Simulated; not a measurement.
```
CELL_PARAMETERS angstrom
4.82471 -1.54176 5.71919
6.22743 4.62527 0.01149
-1.40272 6.16703 5.70769
ATOMIC_POSITIONS crystal
Ti 0.71860 0.46780 0.07763
Ga 0.96884 0.21420 0.82733
Ga 0.46396 0.71653 0.33194
Ga 0.21483 0.96408 0.57960
Ga 0.03526 0.78366 0.16968
Ga 0.28395 0.53426 0.91966
Ga 0.78556 0.03398 0.42004
Ga 0.53533 0.28505 0.66991
Ga 0.90323 0.41330 0.41759
Ga 0.15578 0.16043 0.16515
Ga 0.64910 0.66870 0.65967
Ga 0.39863 0.91866 0.91012
Ga 0.84888 0.83660 0.83435
Ga 0.09884 0.58290 0.58761
Ga 0.59837 0.08080 0.08732
Ga 0.34780 0.33146 0.33776
O 0.42744 0.90216 0.67946
O 0.67894 0.64946 0.43018
O 0.17786 0.15122 0.93193
O 0.92792 0.39652 0.18352
O 0.32307 0.34980 0.56753
O 0.57328 0.10021 0.31695
O 0.06936 0.59790 0.82038
O 0.82201 0.84735 0.06809
O 0.65988 0.68764 0.89931
O 0.91202 0.43474 0.65168
O 0.41200 0.93331 0.15203
O 0.16194 0.18321 0.40185
O 0.08895 0.56294 0.34737
O 0.33810 0.31410 0.09851
O 0.83802 0.81440 0.59816
O 0.58814 0.06516 0.84861
O 0.75058 0.24185 0.50552
O 0.00019 0.99159 0.25492
O 0.50099 0.49194 0.75653
O 0.25136 0.74115 0.00580
O 0.00026 0.00756 0.74372
O 0.24895 0.75666 0.49483
O 0.75220 0.25953 0.99451
O 0.50450 0.50759 0.24190
```

Spin-polarised.

Level of theory: DFT PBE, scalar-relativistic, plane waves, PAW.

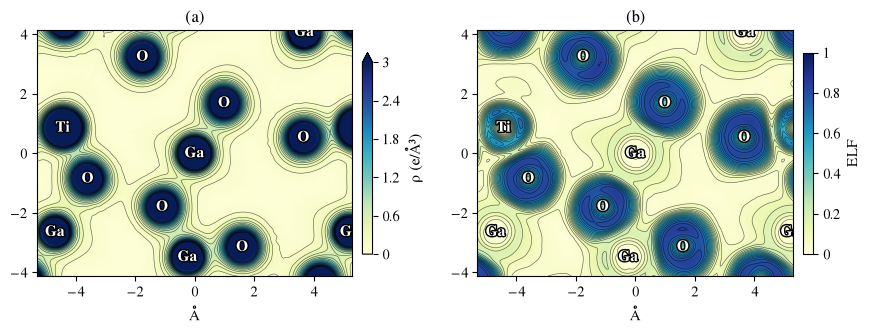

TiGa$_{15}$O$_{24}$ (cell with a defect). (a) valence pseudo-density; (b) electron localisation function on the (111) plane of the calculation cell.

In a PAW calculation such maps are meaningful between the atoms, not at the nuclei.

Q: Read the bonding off the picture.

A: The plane passes through Ti, Ga and O nuclei. Ga–O (1.86 Å): ρ is about 0.8 e/Å³ halfway; the ELF peaks at about 0.80 in the valence shell of O, 0.6 Å from its nucleus, and is about 0.40 at the midpoint. Ga–O (1.89 Å): ρ is about 0.75 e/Å³ halfway; the ELF peaks at about 0.80 in the valence shell of O, 0.6 Å from its nucleus, and is about 0.35 at the midpoint. Ti–O (1.90 Å): ρ is about 0.82 e/Å³ halfway; the ELF peaks at about 0.85 in the valence shell of O, 0.6 Å from its nucleus, and is about 0.25 at the midpoint (no localised pair shows between them). Ga–O (1.97 Å): the density is about 0.62 e/Å³ at the midpoint; the ELF peaks at about 0.85 in the valence shell of O, 0.6 Å from its nucleus, and is about 0.35 at the midpoint. Ga–O (1.97 Å): ρ is about 0.62 e/Å³ halfway; the ELF peaks at about 0.85 in the valence shell of O, 0.6 Å from its nucleus, and is about 0.35 at the midpoint. Between the atoms the lowest density in this plane is 0.02 e/Å³. The ELF also peaks beside O, away from the bonds: lone-pair regions. The features right at Ti lie inside the PAW spheres, where the map follows smoothed inner orbitals and isn't to be read closely.

Timing: the PBE relaxation behind this (40 atoms in its input) took 3.6 min of wall time on 8 threads of Arm Neoverse V1, with a peak memory of 3.7 GiB. Command: `dft run input.yaml --threads 8 --pin off --max-ram 22528MiB --backend cpu --events-out ev --progress --plain --runs-dir out`. The host was shared, and the program was a development build.
